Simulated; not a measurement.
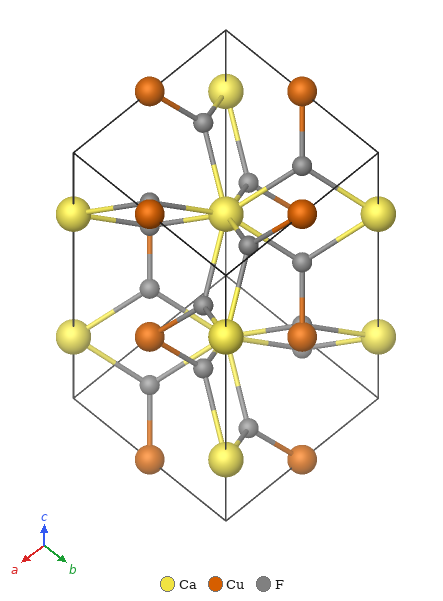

An orthographic ball-and-stick view of the structure, along [111]. Atoms at the boundary of the conventional unit cell (the box) are drawn once for each face, edge or corner they touch.

The cell is given by a = 5.38 Å, b = 5.38 Å, c = 10.32 Å, α = 90.00°, β = 90.00°, γ = 90.00°.

The composition is CaCuF₄.

### What are the crystal system and the lattice centring?

Body-centred tetragonal.

### Describe the environment of the F atoms.

Each F has two Ca and one Cu in a distorted trigonal planar arrangement (about 2.3 Å to Ca, 1.9 Å to Cu).

### Is the bonded network molecular, chain-like, layered or three-dimensional?

With all bonds counted the structure is a three-dimensional framework. Leaving out the bonds to Ca, what remains is separate CuF4 groups.

Shown is a structure as deposited in the Crystallography Open Database, scaled to 100.1 % of the listed volume, as it stood before any relaxation. The program was used for an electronic-structure calculation on it.

At this level of theory the cell isn't at rest (compressed, at 6 GPa), so its distances can differ from those at equilibrium, the more so the softer the solid.

Timing: the run behind this (12 atoms in its input) took 97 s of wall time on 2 threads (processor not recorded). The program was a development build.
